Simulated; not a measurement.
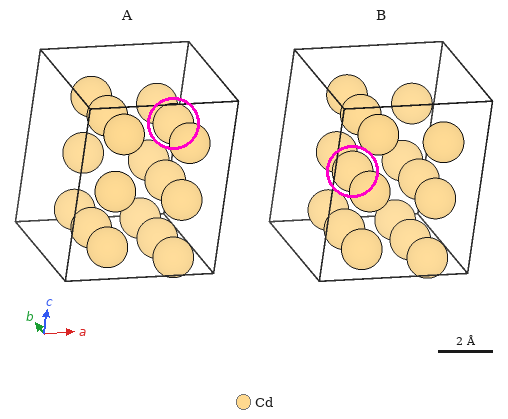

The two relaxed end points of a path for a defect cell of composition Cd with a Cd vacancy (17 atoms in the cell). The picture is a spheres-only view of the reduced simulation cell (origin moved), seen slightly off an axis. The moving atom is ringed, with any periodic copies. Lengths and directions refer to the drawn axes.

Level of theory: DFT, PAW plane waves, PBE.

Input
```yaml
crystal:
  lattice:
    - [4.52214582, 7.83258632, 0.0]
    - [-4.52214582, 7.83258632, 0.0]
    - [0.0, 0.0, 5.685473]
  atoms:
    - { symbol: Cd, position: [0.11132165, 0.11146244, 0.25431744] }
    - { symbol: Cd, position: [0.22412872, 0.22318648, 0.75028625] }
    - { symbol: Cd, position: [0.21842521, 0.56265082, 0.7503391] }
    - { symbol: Cd, position: [0.11397619, 0.77510431, 0.25185084] }
    - { symbol: Cd, position: [0.22472577, 0.8893549, 0.73939544] }
    - { symbol: Cd, position: [0.44566932, 0.1137191, 0.24406054] }
    - { symbol: Cd, position: [0.55764008, 0.22464929, 0.75005364] }
    - { symbol: Cd, position: [0.44595567, 0.44228036, 0.24823273] }
    - { symbol: Cd, position: [0.55711055, 0.55629196, 0.74702111] }
    - { symbol: Cd, position: [0.44184283, 0.77966803, 0.25838424] }
    - { symbol: Cd, position: [0.55934379, 0.88590303, 0.75029675] }
    - { symbol: Cd, position: [0.77999052, 0.11466923, 0.25099222] }
    - { symbol: Cd, position: [0.88999736, 0.22126199, 0.75587575] }
    - { symbol: Cd, position: [0.77722411, 0.44828545, 0.24846814] }
    - { symbol: Cd, position: [0.88825498, 0.55885328, 0.75012445] }
    - { symbol: Cd, position: [0.77552693, 0.77764341, 0.25522848] }
    - { symbol: Cd, position: [0.89319743, 0.88456818, 0.75432858] }
kpoints:
  mp_grid: { grid: [2, 2, 3] }
magnetization:
  spin_polarized: false
scf:
  occupations: { method: fermi_dirac, width: 0.05 }
hamiltonian:
  pseudopotentials: { kind: paw }
  xc: pbe
basis:
  ecutwfc: 420
neb:
  images: 5
  relax_end_points: true
  climbing: true
  f_tol: 0.05
  max_iterations: 40
  order_check: false
  final_atoms:
    - { symbol: Cd, position: [0.11132165, 0.11146244, 0.25431744] }
    - { symbol: Cd, position: [0.11413, 0.44657059, 1.24980897] }
    - { symbol: Cd, position: [0.21842521, 0.56265082, 0.7503391] }
    - { symbol: Cd, position: [0.11397619, 0.77510431, 0.25185084] }
    - { symbol: Cd, position: [0.22472577, 0.8893549, 0.73939544] }
    - { symbol: Cd, position: [0.44566932, 0.1137191, 0.24406054] }
    - { symbol: Cd, position: [0.55764008, 0.22464929, 0.75005364] }
    - { symbol: Cd, position: [0.44595567, 0.44228036, 0.24823273] }
    - { symbol: Cd, position: [0.55711055, 0.55629196, 0.74702111] }
    - { symbol: Cd, position: [0.44184283, 0.77966803, 0.25838424] }
    - { symbol: Cd, position: [0.55934379, 0.88590303, 0.75029675] }
    - { symbol: Cd, position: [0.77999052, 0.11466923, 0.25099222] }
    - { symbol: Cd, position: [0.88999736, 0.22126199, 0.75587575] }
    - { symbol: Cd, position: [0.77722411, 0.44828545, 0.24846814] }
    - { symbol: Cd, position: [0.88825498, 0.55885328, 0.75012445] }
    - { symbol: Cd, position: [0.77552693, 0.77764341, 0.25522848] }
    - { symbol: Cd, position: [0.89319743, 0.88456818, 0.75432858] }
```

Command:
```bash
dft run input.yaml --threads 4 --pin off --max-ram 8192MiB --backend cpu --events-out ev --progress --plain --runs-dir out
```

Q: What barrier does the band find between them, and by what path?

A: The two ends have the same energy, and the highest point, image 3, lies 0.110 eV above the start. It is a vacancy jump: a nearby atom moves into the empty site and leaves its own site empty. A Cd atom travels furthest, 3.33 Å from end to end, roughly along [−3 −1 −2], on a path that bends up to 0.18 Å away from the straight line. At the highest image its nearest neighbour (Cd) is 2.94 Å away, against 2.97 Å at the start, and the surrounding atoms stand up to 0.38 Å off the mean of their end positions. The band converged in 6 iterations. The largest component of the band force went from 1.1 to 0.02 eV/Å. The climbing image converged on the top of the path. Its curvatures weren't checked.

Energies of the converged images:

| image | path (Å) | E (eV) |
| --- | --- | --- |
| 0 | 0.00 | 0.000 |
| 1 | 0.63 | 0.006 |
| 2 | 1.27 | 0.066 |
| 3 | 1.90 | 0.110 |
| 4 | 2.54 | 0.064 |
| 5 | 3.19 | 0.005 |
| 6 | 3.84 | 0.000 |

The geometry at the top of the path:

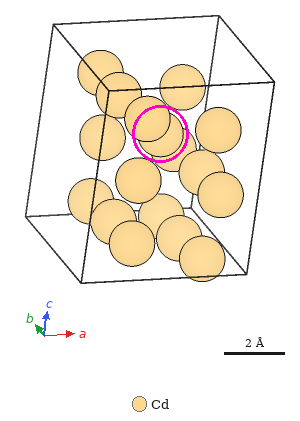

Limits of the set-up: the periodic images lie only 5.7 Å apart, so the values are limited by the cell's size.

The run behind this (17 atoms in its input) took 22 min (wall time) on 4 threads of Arm Neoverse N1, with a peak memory of 3.7 GiB. The host was shared, so the time is rough. The program was a development build.
